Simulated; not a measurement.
**Energy of AlN along a shift of atoms along one path**

System: AlN (C2/m, 4 atoms in the cell).
Method: DFT LDA, scalar-relativistic, plane waves, PAW, no spin polarisation.

The 5 runs differ only in the geometry, by a shift of atoms along one path in a fixed cell. The shift s is measured from run 3: N3 moves along the Cartesian direction (0.00, 1.00, 0.00), and Al1, Al2 and N4 with it in fixed proportion. The structure derives from a Materials Project entry.

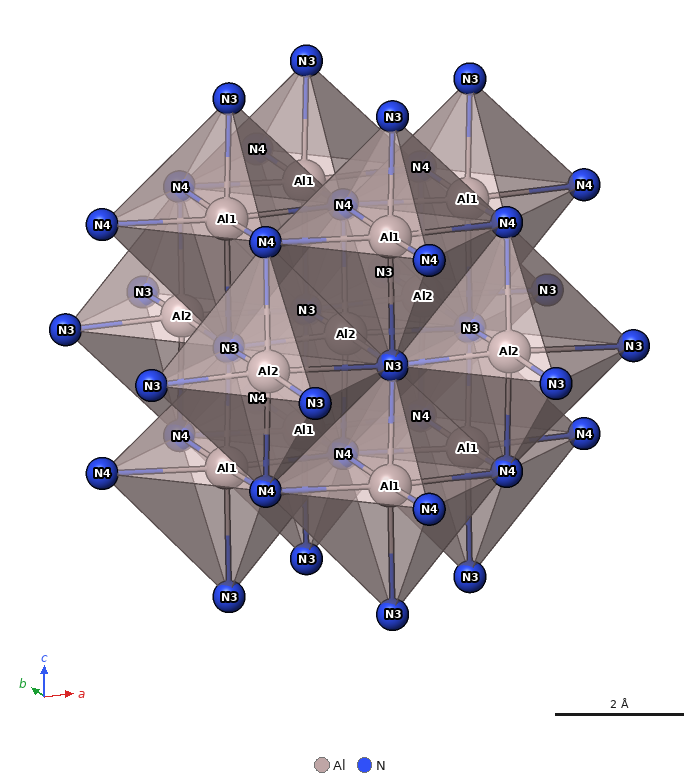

Figure 1. The structure of run 3 (polyhedral view of the cell 2 times as large as that of the calculation, set on its symmetry axes, seen slightly off an axis; polyhedra are completed across the faces of the cell; atoms are numbered from 1 in the order of the input).

**Input of run 3**
```yaml
crystal:
  lattice:
    - [0.0, -2.0055201245, -2.0055201245]
    - [0.0, 2.0055201245, -2.0055201245]
    - [4.0110402489, 0.0, 0.0]
  atoms:
    - { symbol: Al, position: [0.5028305949, 0.4971694051, 0.0002768981] }
    - { symbol: Al, position: [-0.0028305949, 0.0028305949, 0.4997231019] }
    - { symbol: "N", position: [0.5133132546, 0.4866867454, 0.4815509206] }
    - { symbol: "N", position: [-0.0133132546, 1.0133132546, 0.0184490794] }
basis:
  ecutwfc: 520.0
kpoints:
  mp_grid: { grid: [8, 8, 6] }
hamiltonian:
  xc: lda
scf:
  occupations: { method: gaussian, width: 0.05 }
output:
  forces: true
  stress: true
  eigenvalues: true
```

Command:
```bash
dft run input.yaml --threads 1 --pin off --max-ram 2048MiB --backend cpu --events-out ev --progress --plain --runs-dir out
```

Run 2 differs from it as follows:
```diff
-    - { symbol: Al, position: [0.5028305949, 0.4971694051, 0.0002768981] }
-    - { symbol: Al, position: [-0.0028305949, 0.0028305949, 0.4997231019] }
-    - { symbol: "N", position: [0.5133132546, 0.4866867454, 0.4815509206] }
-    - { symbol: "N", position: [-0.0133132546, 1.0133132546, 0.0184490794] }
+    - { symbol: Al, position: [0.5037741266, 0.4962258734, 0.0002768981] }
+    - { symbol: Al, position: [-0.0037741266, 0.0037741266, 0.4997231019] }
+    - { symbol: "N", position: [0.5177510061, 0.4822489939, 0.4815509206] }
+    - { symbol: "N", position: [-0.0177510061, 1.0177510061, 0.0184490794] }
```

**Results, with one run withheld**

```csv
run,shift s of N3 (Å),"free energy per atom, from the lowest run given (meV)",pressure (GPa),gap on the mesh (eV),force along the path (eV/Å)
1,−0.0356,38.49,3.92,4.47,3.559
2,−0.0178,?,?,?,?
3,0.0000,13.61,2.37,4.58,2.059
4,0.0178,6.01,1.89,4.62,1.357
5,0.0534,0.00,1.51,4.65,0.000
```

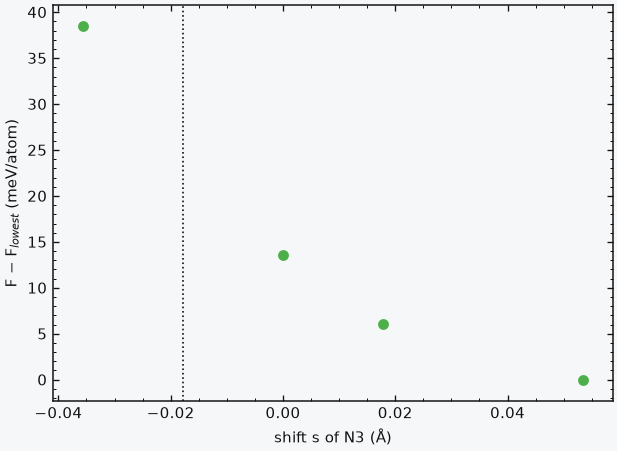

Figure 2. Free energy per atom of the runs given; the dotted line marks run 2.

What should run 2 give?

A quadratic polynomial in the coordinate, fitted to the 4 runs given, misses them by at most 0.05 meV per atom. With x = s − 0.0089, it reads F = 9.4169 − 432.26 x + 4963.1 x² (meV per atom). At run 2 it gives 24.50 meV per atom, and the run itself gives 24.38. The slope of the fit gives a force −dF/ds of 2.789 eV/Å along the path (summed over the atoms that move), and the printed forces give 2.790 eV/Å. The fit has its minimum at s = 0.0524 Å. The gap on the mesh goes, without turning, from 4.47 eV in run 1 to 4.65 eV in run 5; run 2 has 4.53 eV. These are gaps of this functional on this mesh, which can miss the band edges; they aren't the measured gap.

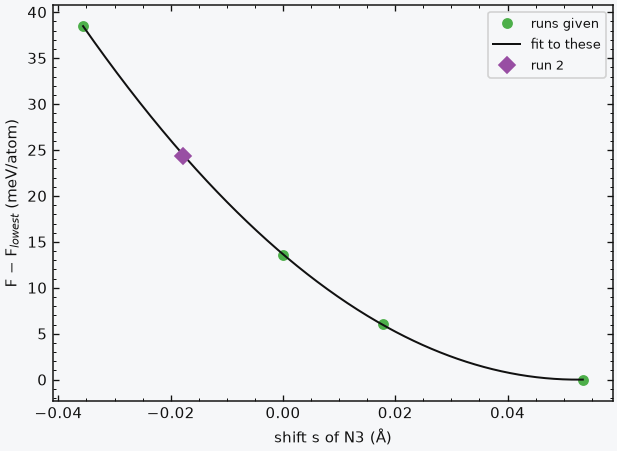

Figure 3. The fit and the withheld run.

**Output, shortened to warnings, some set-up lines, iterations and results (run 2)**
```
Basis set: ecut = 520 eV, 855 PW (Γ)
Symmetry: 4 space group operations
k-points: 114 of 384
Initial density: superposition of atomic densities (neutral atoms: chi_scale 0, normalization atom), corrected by the library's trained network
[...]
SCF iter   1: F=—  HF=-1779.099302 eV  |F-HF|=—  |Δ(HF+E_count)|=         —  Δρ=1.00e-2  dr2=3.11e-2  ethr=1.77e-3  ⟨swp⟩=6.0  Hψ=9252  notcnv=0
SCF iter   2: F=—  HF=-1779.090039 eV  |F-HF|=—  |Δ(HF+E_count)|=   9.26e-3  Δρ=4.79e-3  dr2=3.38e-3  ethr=1.95e-4  ⟨swp⟩=2.7  Hψ=3437  notcnv=0
SCF iter   3: F=—  HF=-1779.088891 eV  |F-HF|=—  |Δ(HF+E_count)|=   1.15e-3  Δρ=1.77e-3  dr2=3.54e-4  ethr=2.11e-5  ⟨swp⟩=2.1  Hψ=2218  notcnv=0
SCF iter   4: F=—  HF=-1779.088732 eV  |F-HF|=—  |Δ(HF+E_count)|=   1.59e-4  Δρ=2.66e-4  dr2=1.55e-5  ethr=2.22e-6  ⟨swp⟩=2.0  Hψ=2127  notcnv=0
SCF iter   5: F=—  HF=-1779.088727 eV  |F-HF|=—  |Δ(HF+E_count)|=   5.41e-6  Δρ=3.87e-5  dr2=1.32e-7  ethr=9.67e-8  ⟨swp⟩=2.5  Hψ=2151  notcnv=0
SCF iter   6: F=-1779.088727 eV  HF=-1779.088727 eV  |F-HF|=6.36e-10  |Δ(HF+E_count)|=   3.77e-8  Δρ=5.63e-6  dr2=3.19e-9  ethr=6.25e-10  ⟨swp⟩=5.3  Hψ=6898  notcnv=0
SCF 1 converged in 6 iterations: F = -1779.088727 eV  dr2 = 3.19e-9
SCF converged after 6 iterations
Free energy (F): -1779.088727 eV
Harris-Foulkes:  -1779.088727 eV  (|F-HF|=6.36e-10)
Internal energy: -1779.088727 eV  (E = F + TS)
E sigma→0 (E₀):  -1779.088727 eV
Fermi energy:    13.620601 eV
--- Per-component energies (eV) ---
  E_band       = 77.885775
  E_kinetic    = 327.544475
  E_local      = -339.745348  (includes V_loc(G=0)·N_el)
  E_nonlocal   = 113.411090
  E_hartree    = 123.001876
  E_xc         = -204.911336
  E_vxc        = -220.120091  (∫ρ·V_xc dr)
  E_paw        = -1123.801542  (= ΣΔE_a)
  E_vpaw       = -49.207999  (= ΣTr[D̂ρ^β])
  E_aug_tail   = 0.000014  (compensation charges beyond the density's cutoff)
  E_ewald      = -674.859476
  E_core_change = 0.271521  (= ΣΔE_core)
  E_smearing   = -0.000000  (= −TS)
  E_closure    = -0.000000  (closes the sum)
  Σ components = -1779.088727   (vs F -1779.088727, Δ=0.00e0)
--- Forces (eV/Å), atoms counted from 1 ---
  atom   1  Al    -0.09256748     0.54495723     0.00000000
  atom   2  Al     0.09256748    -0.54495723     0.00000000
  atom   3  N      2.06318947     1.27923923     0.00000000
  atom   4  N     -2.06318947    -1.27923923     0.00000000
  max |Σ_I F_I| component: 0.00e0 eV/Å
--- Stress (GPa, compression-positive) ---
        3.623174       0.901262       0.000000
        0.901262       5.266876       0.000000
        0.000000       0.000000       0.239682
  P = ⅓ Tr σ = 3.0432 GPa (30.432 kbar)
```

Time and hardware: 5 timed runs behind this (LDA single point; inputs of 4 atoms) needed 3.6 to 6.5 s of wall time each (median 6.5 s), on one thread of Arm Neoverse N1. The hosts were shared, and the program was a development build.
